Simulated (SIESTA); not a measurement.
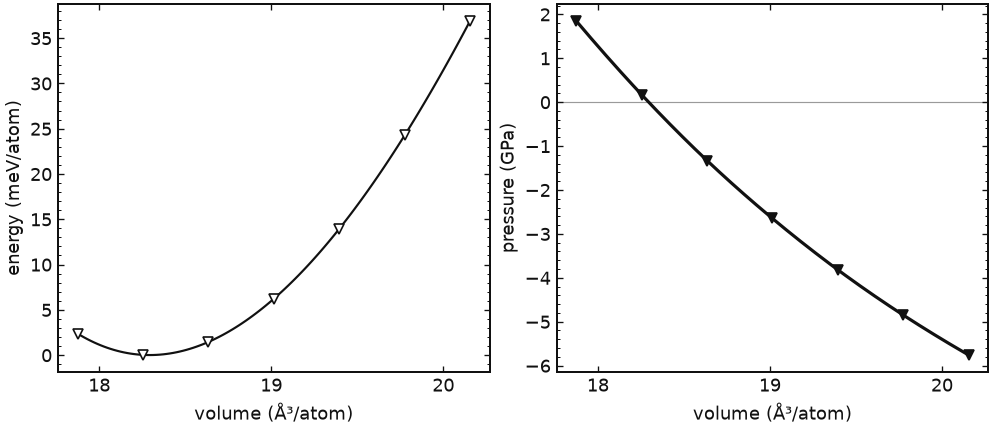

Plotted: energy and pressure against volume for Ge, space group Imma (No. 74).

Starting cell:
```cif
data_structure
_symmetry_space_group_name_H-M 'P 1'
_symmetry_Int_Tables_number 1
_cell_length_a 3.9143
_cell_length_b 3.9143
_cell_length_c 3.9143
_cell_angle_alpha 100.767
_cell_angle_beta 94.744
_cell_angle_gamma 136.925
_cell_volume 38.03
loop_
_atom_site_label
_atom_site_type_symbol
_atom_site_fract_x
_atom_site_fract_y
_atom_site_fract_z
_atom_site_occupancy
Ge1 Ge 0.31406 0.06406 0.25000 1
Ge2 Ge 0.68594 0.93594 0.75000 1
```

Computed with SIESTA 5.4.2: DFT in numerical atomic orbitals with pseudopotentials, no spin polarisation; energies at scaled volumes of the given cell, shape and fractions fixed, counted from the fit's minimum, third-order Birch-Murnaghan fit. Level: LDA.

k mesh 11×11×11; occupations Fermi–Dirac; smearing width 0.05 eV; potentials PseudoDojo 0.4 standard, converted to PSML, two zetas on semicore shells; program settings basis DZP, mesh cutoff 800 Ry.

Question: What equilibrium volume and bulk modulus follow from the curve?

Answer: A third-order Birch–Murnaghan fit gives V0 = 18.29 Å³/atom, B0 = 75.5 GPa and B′ = 4.9.

Question: Read off the course of the pressure.

Answer: It falls from 1.85 GPa at volume 17.87 Å³/atom to −5.76 GPa at 20.16 Å³/atom, and changes sign near 18.30 Å³/atom.

Limits of the calculation: mulliken charges mean little with such far-reaching orbitals; the atomic fractions, and in a volume scan the shape, are frozen while scaling, which makes layered, chain and framework solids too stiff.

Time and hardware: a run of the LDA equation of state behind this (2 atoms in its input) took 26 min on one thread of AMD EPYC 7R43 (Zen 3). The host was shared with other jobs, which can slow a run.
